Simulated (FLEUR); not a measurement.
# A series of single points on Sc

System: Sc (I4/mmm, 1 atom in the cell).
Method: Kohn-Sham DFT of a periodic cell, PBE, all-electron, no spin polarisation (FLEUR MaX-R8.1 (later development tree)).

The 7 runs differ only in the geometry, by an even scaling of the cell at fixed fractional positions. The structure derives from a Materials Project entry.

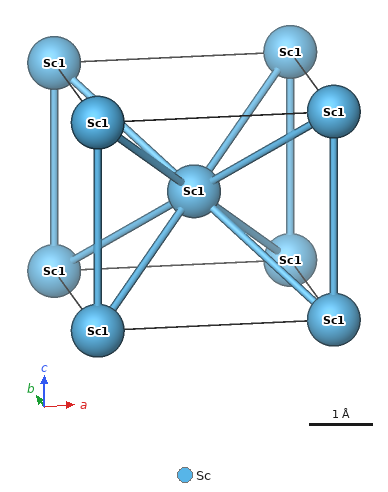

Figure 1. The structure of run 4 (ball-and-stick view of the cell 2 times as large as that of the calculation, set on its symmetry axes, seen slightly off an axis; atoms are numbered from 1 in the order of the input).

## Input of run 4
```
<?xml version="1.0" encoding="UTF-8" standalone="no"?>
<fleurInput fleurInputVersion="0.39">
   <comment>
      Sc                                                                                                  
   </comment>
   <calculationSetup>
      <cutoffs Kmax="3.8" Gmax="11.8" GmaxXC="11.8" numbands="0"/>
      <scfLoop itmax="60" minDistance="0.00001" maxIterBroyd="15" imix="Anderson" alpha="0.05" precondParam="0.0" spinf="2.0" sdNocoIR="T"/>
      <coreElectrons ctail="T" frcor="F" kcrel="0" coretail_lmax="0"/>
      <xcFunctional name="pbe" relativisticCorrections="F"/>
      <magnetism jspins="1"/>
      <soc l_soc="F" theta="0.0" phi="0.0" spav="F"/>
      <expertModes spex="0" secvar="F"/>
      <geometryOptimization l_f="T" forcealpha="1.0" forcemix="BFGS" epsdisp="0.0005" epsforce="0.0002"/>
      <ldaU l_linMix="F" mixParam="0.05" spinf="1.0"/>
   </calculationSetup>
   <cell>
      <bzIntegration valenceElectrons="11.0" mode="hist" fermiSmearingEnergy="0.00183747">
         <kPointListSelection listName="default-1"/>
         <!-- k-points included here -->
         <xi:include xmlns:xi="http://www.w3.org/2001/XInclude" href="kpts.xml"> </xi:include>
      </bzIntegration>
      <!-- symmetry operations included here -->
      <xi:include xmlns:xi="http://www.w3.org/2001/XInclude" href="sym.xml"> </xi:include>
      <bulkLattice scale="1.0">
         <bravaisMatrix>
            <row-1>   -3.6229932929316671     3.6229932929316671     3.2457992607913337</row-1>
            <row-2>    3.6229932929316671    -3.6229932929316671     3.2457992607913337</row-2>
            <row-3>    3.6229932929316671     3.6229932929316671    -3.2457992607913337</row-3>
         </bravaisMatrix>
      </bulkLattice>
   </cell>
   <atomSpecies>
      <species name="Scandium (Sc)" element="Sc" atomicNumber="21">
         <mtSphere radius="2.66" gridPoints="879" logIncrement="0.014"/>
         <atomicCutoffs lmax="11" lnonsphr="8"/>
         <electronConfig flipSpins="F">
            <coreConfig>(1s1/2) (2s1/2) (2p1/2) (2p3/2)</coreConfig>
            <valenceConfig>(3s1/2) (3p1/2) (3p3/2) (4s1/2) (3d3/2) (3d5/2)</valenceConfig>
            <stateOccupation state="(3d3/2)" spinUp="0.200000" spinDown="0.200000"/>
            <stateOccupation state="(3d5/2)" spinUp="0.300000" spinDown="0.300000"/>
         </electronConfig>
         <energyParameters s="4" p="4" d="3" f="4"/>
         <lo type="SCLO" l="0" n="3" eDeriv="0"/>
         <lo type="SCLO" l="1" n="3" eDeriv="0"/>
         <lo type="SCLO" l="1" n="3" eDeriv="1"/>
         <lo type="SCLO" l="2" n="3" eDeriv="2"/>
         <lo type="SCLO" l="3" n="4" eDeriv="2"/>
      </species>
   </atomSpecies>
   <atomGroups>
      <atomGroup species="Scandium (Sc)">
         <relPos label="                   1">.0000000000 .0000000000 .0000000000</relPos>
         <force calculate="T" relaxXYZ="TTT"/>
      </atomGroup>
   </atomGroups>
   <output dos="F" band="F" slice="F">
      <checks vchk="F" cdinf="F"/>
      <bandDOS minEnergy="-.5*Htr" maxEnergy="0.5*Htr" sigma="0.015" storeEVData="T"/>
      <vacuumDOS vacdos="F" integ="F" star="F" nstars="0" locx1="0.0" locy1="0.0" locx2="0.0" locy2="0.0" nstm="0" tworkf="0.0"/>
      <unfoldingBand unfoldBand="F" supercellX="1" supercellY="1" supercellZ="1"/>
      <plotting iplot="0" polar="F">
         <plot TwoD="T" vec1="  1.0  0.0  0.0" vec2="  0.0  1.0  0.0" vec3="  0.0  0.0  1.0" zero="  0.0  0.0  0.0" file="plot"/>
      </plotting>
      <chargeDensitySlicing numkpt="0" minEigenval="0.0" maxEigenval="0.0" nnne="0" pallst="F"/>
      <specialOutput eonly="F"/>
      <moessbauerParams electricFieldGradient="T" isomerShift="T" coreHyperfine="T" valenceHyperfine="T"/>
      <magneticCircularDichroism mcd="F" energyLo="-10.0" energyUp="0.0"/>
   </output>
  <!-- We include the file relax.xml here to enable relaxations (see documentation) -->
  <xi:include xmlns:xi="http://www.w3.org/2001/XInclude" href="relax.xml"> <xi:fallback/> </xi:include>
</fleurInput>
```

Command:
```bash
inpgen -f crystal.txt -profile fastHighL; fleur_MPI
```

Lattice vectors (Å) and fractional positions of run 4:
```
  -1.917205    1.917205    1.717603
   1.917205   -1.917205    1.717603
   1.917205    1.917205   -1.717603
Sc  0.000000  0.000000  0.000000
```

Run 3 has the same physical settings and fractional positions; its lattice vectors (Å) are:
```
  -1.904338    1.904338    1.706075
   1.904338   -1.904338    1.706075
   1.904338    1.904338   -1.706075
```

## Results, with one run withheld

| run | volume per atom (Å³) | free energy per atom, from the lowest run given (meV) |
| --- | --- | --- |
| 1 | 23.738 | 7.74 |
| 2 | 24.243 | 1.58 |
| 3 | 24.748 | ? |
| 4 | 25.253 | 0.00 |
| 5 | 25.758 | 4.01 |
| 6 | 26.264 | 10.89 |
| 7 | 26.769 | 20.40 |

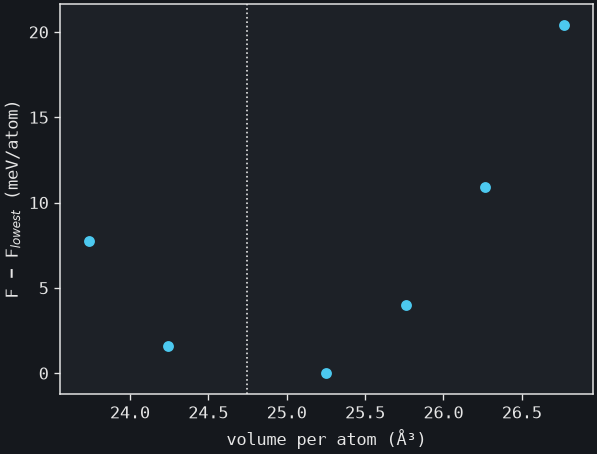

Figure 2. Free energy per atom of the runs given; the dotted line marks run 3.

What should run 3 give?

A cubic polynomial in V^(−2/3) (the Birch–Murnaghan form), fitted to the 6 runs given, misses them by under 0.01 meV per atom. With x = V^(−2/3) − 0.11604 Å⁻², it reads F = 0.23469 − 1796.4 x + 6.6609e+05 x² − 2.4603e+06 x³ (meV per atom). At run 3 it gives −0.90 meV per atom, and the run itself gives −0.90. The fit has its minimum at 24.860 Å³ per atom, where V d²F/dV² gives 51.8 GPa. Cell shape and fractional positions are held, so this is the stiffness under even scaling; the relaxed bulk modulus wasn't computed.

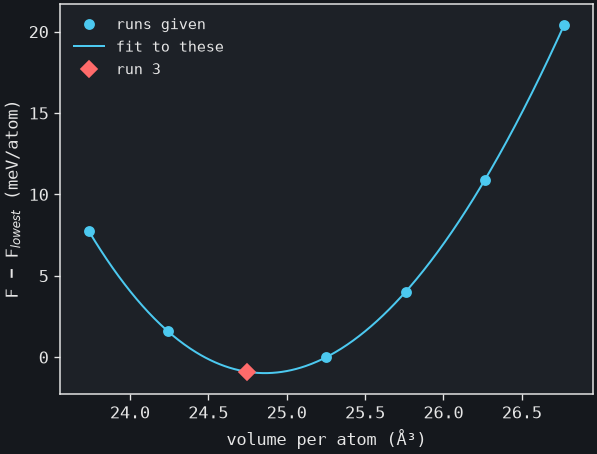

Figure 3. The fit and the withheld run.

## Output (run 3)
```
Welcome to FLEUR        (www.flapw.de)
      MaX-Release 8.1          (www.max-centre.eu)

 ========== k-point set info ==========
 Selected k-point list: default-1
 k-point list type: mesh
 10 x 10 x 10
 Number of k points: 102

 ------------Calculation Setup---------------------------
 Number of MPI-tasks      :            1
 Number of PE/node        :            1
 Number of OMP-threads    :            1
 Most efficient MPI parallelization for:
           1           2           3           6          17          34          51         102
 Additional eigenvalue parallelization possible
 Number of basis functions:          199
 Approximate size of matrices (H+S) per k-point:         0.001 GB
 --------------------------------------------------------

 Iteration:     1   Distance:       3.33287977 me/bohr^3

 Iteration:     2   Distance:       3.06453235 me/bohr^3

 Iteration:     3   Distance:       1.38339048 me/bohr^3

 Iteration:     4   Distance:       0.95149727 me/bohr^3

 Iteration:     5   Distance:       0.23377723 me/bohr^3

 Iteration:     6   Distance:       0.05053781 me/bohr^3

 Iteration:     7   Distance:       0.02536010 me/bohr^3

 Iteration:     8   Distance:       0.00180307 me/bohr^3

 Iteration:     9   Distance:       0.00161536 me/bohr^3

 Iteration:    10   Distance:       0.00007095 me/bohr^3

 Iteration:    11   Distance:       0.00006437 me/bohr^3

 Iteration:    12   Distance:       0.00001579 me/bohr^3

 Iteration:    13   Distance:       0.00000302 me/bohr^3

 ********************************************************************
 Run finished successfully
 Stop message:
   all done
 ********************************************************************
```

Wall time of the runs: PBE equation of state (6 runs), 15 to 16 s each; PBE single point, 32 s. They ran on one thread of Arm Neoverse V2. The times give a sense of scale, and aren't a controlled comparison. The hosts were shared with other jobs.
